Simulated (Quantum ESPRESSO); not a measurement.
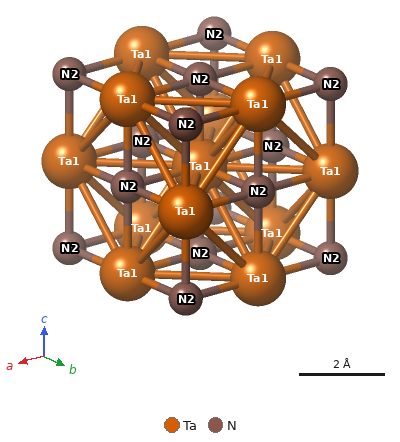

**Figure 1.** The input geometry (ball-and-stick view of the cell 4 times as large as that of the calculation, set on its symmetry axes, seen at an oblique angle; atoms are numbered from 1 in the order of the input). An atom can appear more than once, as a periodic image. Near neighbours in the periodic cell (some may lie outside the picture): Ta has 6 N at 2.20 Å and 12 Ta at 3.11 Å; N has 6 Ta at 2.20 Å.

Run report: TaN, single-point calculation

TaN (Fm-3m, 2 atoms in the cell), computed with Kohn-Sham DFT of a periodic cell, r2SCAN, SG15 PBE 1.2, no spin polarisation (Quantum ESPRESSO 7.5).

The structure derives from a Materials Project entry. The volume is scaled by 0.98.

**Output**
```
This program is part of the open-source Quantum ESPRESSO suite
     for quantum simulation of materials; please cite
         "P. Giannozzi et al., J. Phys.:Condens. Matter 21 395502 (2009);
         "P. Giannozzi et al., J. Phys.:Condens. Matter 29 465901 (2017);
         "P. Giannozzi et al., J. Chem. Phys. 152 154105 (2020);
          URL
     in publications or presentations arising from this work. More details at

     IMPORTANT: XC functional enforced from input :
     Exchange-correlation= R2SCAN
                           (   0   0   0   0   0 497 498)
     Any further DFT definition will be discarded
     Please, verify this is what you really want

     K-points division:     npool     =       4
     Subspace diagonalization in iterative solution of the eigenvalue problem:
     a serial algorithm will be used

     G-vector sticks info
     --------------------
     sticks:   dense  smooth     PW     G-vecs:    dense   smooth      PW
     Sum         847     847    253                16049    16049    2733

     Using Slab Decomposition

     bravais-lattice index     =            0
     lattice parameter (alat)  =       5.8700  a.u.
     unit-cell volume          =     143.0241 (a.u.)^3
     number of atoms/cell      =            2
     number of atomic types    =            2
     number of electrons       =        32.00
     number of Kohn-Sham states=           24
     kinetic-energy cutoff     =      88.0000  Ry
     charge density cutoff     =     352.0000  Ry
     scf convergence threshold =      1.0E-08
     mixing beta               =       0.5000
     number of iterations used =            8  plain     mixing
     Exchange-correlation= R2SCAN
                           (   0   0   0   0   0 497 498)

     celldm(1)=   5.870045  celldm(2)=   0.000000  celldm(3)=   0.000000
     celldm(4)=   0.000000  celldm(5)=   0.000000  celldm(6)=   0.000000

     crystal axes: (cart. coord. in units of alat)
               a(1) = (   0.000000   0.707107   0.707107 )
               a(2) = (   0.707107   0.000000   0.707107 )
               a(3) = (   0.707107   0.707107   0.000000 )

     reciprocal axes: (cart. coord. in units 2 pi/alat)
               b(1) = ( -0.707107  0.707107  0.707107 )
               b(2) = (  0.707107 -0.707107  0.707107 )
               b(3) = (  0.707107  0.707107 -0.707107 )

     PseudoPot. # 1 for Ta read from file:
     Ta_ONCV_PBE-1.2.upf
     Pseudo is Norm-conserving, Zval = 27.0
     Generated using ONCVPSP code by D. R. Hamann
     Using radial grid of  602 points,  8 beta functions with:
                l(1) =   0
                l(2) =   0
                l(3) =   1
                l(4) =   1
                l(5) =   2
                l(6) =   2
                l(7) =   3
                l(8) =   3

     PseudoPot. # 2 for N  read from file:
     N_ONCV_PBE-1.2.upf
     Pseudo is Norm-conserving, Zval =  5.0
     Generated using ONCVPSP code by D. R. Hamann
     Using radial grid of  602 points,  4 beta functions with:
                l(1) =   0
                l(2) =   0
                l(3) =   1
                l(4) =   1

     atomic species   valence    mass     pseudopotential
     Ta               27.00   180.94790     Ta( 1.00)
     N                 5.00    14.00700     N ( 1.00)

     No symmetry found

   Cartesian axes

     site n.     atom                  positions (alat units)
         1        Ta     tau(   1) = (   0.7071068   0.7071068   0.7071068  )
         2        N      tau(   2) = (   0.0000000   0.0000000   0.0000000  )

     number of k points=   112  Fermi-Dirac smearing, width (Ry)=  0.0037

     Number of k-points >= 100: set verbosity='high' to print them.

     Dense  grid:    16049 G-vectors     FFT dimensions: (  36,  36,  36)

     WARNING: libxc functional with ID  497 depends
      on external parameters: check the user_guide of
      QE if you need to modify them or to check their
      default values.

     WARNING: libxc functional with ID  498 depends
      on external parameters: check the user_guide of
      QE if you need to modify them or to check their
      default values.

     Initial potential from superposition of free atoms

     starting charge      31.9080, renormalised to      32.0000
     Starting wfcs are random

     Self-consistent Calculation

     iteration #  1     ecut=    88.00 Ry     beta= 0.50
     Davidson diagonalization with overlap
     ethr =  1.00E-02,  avg # of iterations =  8.8

     total energy              =    -515.07125019 Ry
     estimated scf accuracy    <      58.28589805 Ry

     iteration #  2     ecut=    88.00 Ry     beta= 0.50
     Davidson diagonalization with overlap
     ethr =  1.00E-02,  avg # of iterations =  1.0

     total energy              =    -515.34310098 Ry
     estimated scf accuracy    <      19.03319398 Ry

     iteration #  3     ecut=    88.00 Ry     beta= 0.50
     Davidson diagonalization with overlap
     ethr =  1.00E-02,  avg # of iterations =  1.0

     total energy              =    -515.34451043 Ry
     estimated scf accuracy    <       1.75354683 Ry

     iteration #  4     ecut=    88.00 Ry     beta= 0.50
     Davidson diagonalization with overlap
     ethr =  5.48E-03,  avg # of iterations =  1.0

     total energy              =    -515.43316665 Ry
     estimated scf accuracy    <       0.01944675 Ry

     iteration #  5     ecut=    88.00 Ry     beta= 0.50
     Davidson diagonalization with overlap
     ethr =  6.08E-05,  avg # of iterations =  2.0

     total energy              =    -515.43401622 Ry
     estimated scf accuracy    <       0.00408990 Ry

     iteration #  6     ecut=    88.00 Ry     beta= 0.50
     Davidson diagonalization with overlap
     ethr =  1.28E-05,  avg # of iterations =  1.3

     total energy              =    -515.43399785 Ry
     estimated scf accuracy    <       0.00230927 Ry

     iteration #  7     ecut=    88.00 Ry     beta= 0.50
     Davidson diagonalization with overlap
     ethr =  7.22E-06,  avg # of iterations =  1.1

     total energy              =    -515.43402885 Ry
     estimated scf accuracy    <       0.00009388 Ry

     iteration #  8     ecut=    88.00 Ry     beta= 0.50
     Davidson diagonalization with overlap
     ethr =  2.93E-07,  avg # of iterations =  1.1

     total energy              =    -515.43402955 Ry
     estimated scf accuracy    <       0.00000213 Ry

     iteration #  9     ecut=    88.00 Ry     beta= 0.50
     Davidson diagonalization with overlap
     ethr =  6.67E-09,  avg # of iterations =  1.1

     total energy              =    -515.43402963 Ry
     estimated scf accuracy    <       0.00000013 Ry

     iteration # 10     ecut=    88.00 Ry     beta= 0.50
     Davidson diagonalization with overlap
     ethr =  4.07E-10,  avg # of iterations =  1.7

     total energy              =    -515.43402964 Ry
     estimated scf accuracy    <       0.00000002 Ry

     iteration # 11     ecut=    88.00 Ry     beta= 0.50
     Davidson diagonalization with overlap
     ethr =  5.04E-11,  avg # of iterations =  1.6

     End of self-consistent calculation

     Number of k-points >= 100: set verbosity='high' to print the bands.

     the Fermi energy is    30.9216 ev

!    total energy              =    -515.43402964 Ry
     estimated scf accuracy    <          3.7E-09 Ry
     smearing contrib. (-TS)   =      -0.00083150 Ry
     internal energy E=F+TS    =    -515.43319814 Ry

     The total energy is F=E-TS. E is the sum of the following terms:
     one-electron contribution =    -117.59216931 Ry
     hartree contribution      =      98.75814164 Ry
     xc contribution           =     -44.72717949 Ry
     ewald contribution        =    -451.87199099 Ry

     convergence has been achieved in  11 iterations

     Computing stress (Cartesian axis) and pressure

          total   stress  (Ry/bohr**3)                   (kbar)     P=      -93.49
  -0.00063550  -0.00000000   0.00000000          -93.48       -0.00        0.00
  -0.00000000  -0.00063550  -0.00000000           -0.00      -93.49       -0.00
   0.00000000  -0.00000000  -0.00063552            0.00       -0.00      -93.49

=------------------------------------------------------------------------------=
   JOB DONE.
=------------------------------------------------------------------------------=
```

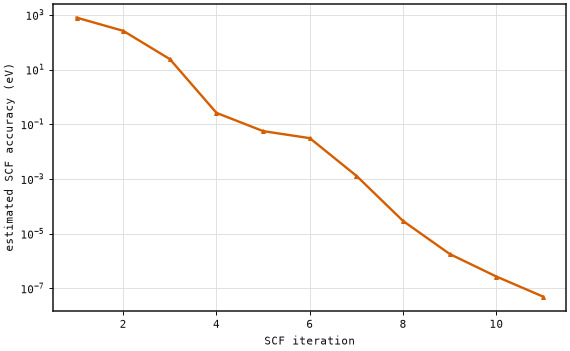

**Figure 2.** Convergence of the self-consistent field: estimated SCF accuracy against the iteration. The field takes 11 iterations in all.

The run was set up as follows.

**Input**
```
&CONTROL
  calculation = 'scf'
  prefix = 'pwscf'
  outdir = './tmp'
  pseudo_dir = './pseudo'
  tstress = .true.
  disk_io = 'nowf'
/
&SYSTEM
  ibrav = 0
  nat = 2
  ntyp = 2
  ecutwfc = 88
  nbnd = 24
  input_dft = 'r2scan'
  occupations = 'smearing'
  smearing = 'fd'
  degauss = 0.00367493
  nosym = .true.
  nr1 = 36
  nr2 = 36
  nr3 = 36
/
&ELECTRONS
  conv_thr = 1d-08
  electron_maxstep = 120
  mixing_beta = 0.5
/
ATOMIC_SPECIES
Ta   180.9479 Ta_ONCV_PBE-1.2.upf
N     14.0070 N_ONCV_PBE-1.2.upf
CELL_PARAMETERS angstrom
   0.0000000000    2.1964814589    2.1964814589
   2.1964814589    0.0000000000    2.1964814589
   2.1964814589    2.1964814589    0.0000000000
ATOMIC_POSITIONS crystal
Ta     0.5000000000    0.5000000000    0.5000000000
N      0.0000000000    0.0000000000    0.0000000000
K_POINTS automatic
6 6 6 0 0 0
```

Run as:
```bash
OMP_NUM_THREADS=1 mpirun -n 4 pw.x -nk 4 -in pw.in > pw.out
```

**Key numbers**

| quantity | value |
| --- | --- |
| outcome | converged |
| space group (tolerance 0.01 Å) | Fm-3m (225) |
| electrons treated | 32 |
| free energy | −7012.8372 eV |
| Fermi energy | 30.922 eV |
| gap on the k-point mesh | none (metallic) |
| pressure | −9.35 GPa |
| hardware | 4 threads of AMD EPYC 7571, 64 GiB of memory available, shared host |
| wall time | 2.4 min (CPU time 9 min) |
| peak memory | 0.32 GiB |

**Notes**

Further notes kept with the run: potentials made for another functional. Points of doubt noted for this run: coarse mesh; potentials made for another functional. Spin–orbit coupling is left out, which matters for Ta. The cell is under a tension of 9.3 GPa at this level, so it is not at its equilibrium volume.
